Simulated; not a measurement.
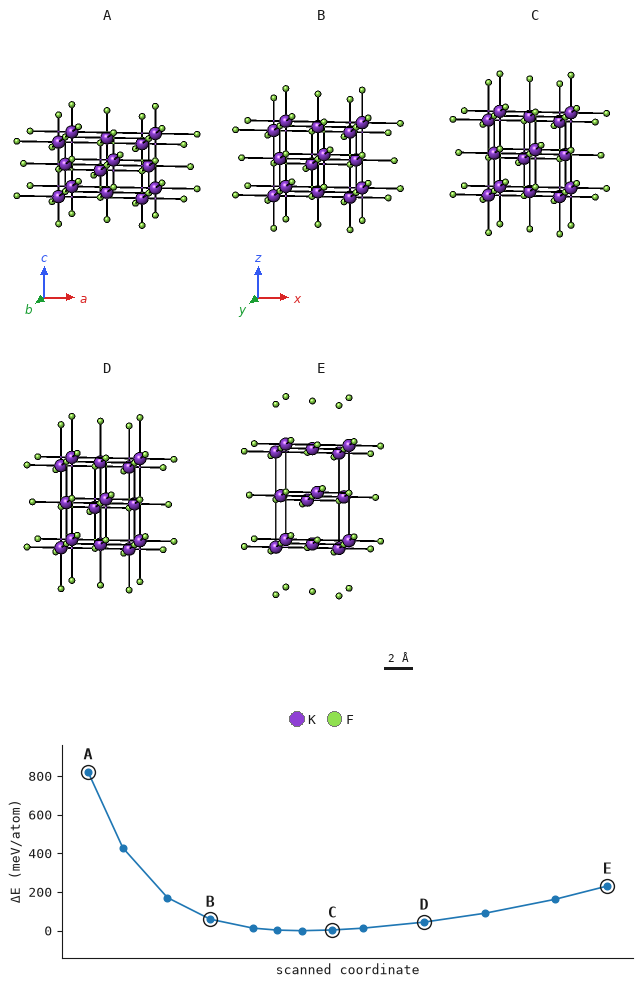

A scan of a crystal of KF (Fm-3m) along one coordinate. x, y and z are the Cartesian axes of the input. Style: ball-and-stick. Shown: the conventional cell (4 times the calculation's cell), along the b axis, with a slight tilt. Lengths and directions refer to the drawn axes.

Theory: DFT LDA, scalar-relativistic, plane waves, PAW. Set-up: plane-wave cutoff 420 eV; k-point mesh 8 × 8 × 8; occupations gaussian; smearing width 0.05 eV; no spin polarisation. Energies (free energies at the smearing named) are counted from the cell as listed in its source, which wasn't relaxed.

**Which coordinate changes from frame to frame?**

The ratio of the cell's length along z to its lengths across, counted as 1 for the reference, is changed at fixed volume (a tetragonal or Bain path), with the atoms kept at their fractional coordinates. In the frames the relative ratio is 0.65 (A), 0.85 (B), 1.05 (C), 1.20 (D), 1.50 (E). The lowest computed point lies at the relative ratio 1.00 (0 meV/atom). The end points stand at 822 meV/atom (0.65) and 231 meV/atom (1.50). The unrelaxed reference is under a pressure of −3.5 GPa. The distortion takes the space group from Fm-3m to I4/mmm. At the relative ratio 1.50 the cell of the drawing goes a 5.347 → 4.671 Å, b 5.347 → 4.671 Å, c 5.347 → 7.007 Å.

Run times: 13 of the runs behind this (LDA single point; inputs of 2 atoms) took 1.6 to 3.5 s of wall time each (median 2.6 s), on one thread (processor not recorded). The program was a development build.
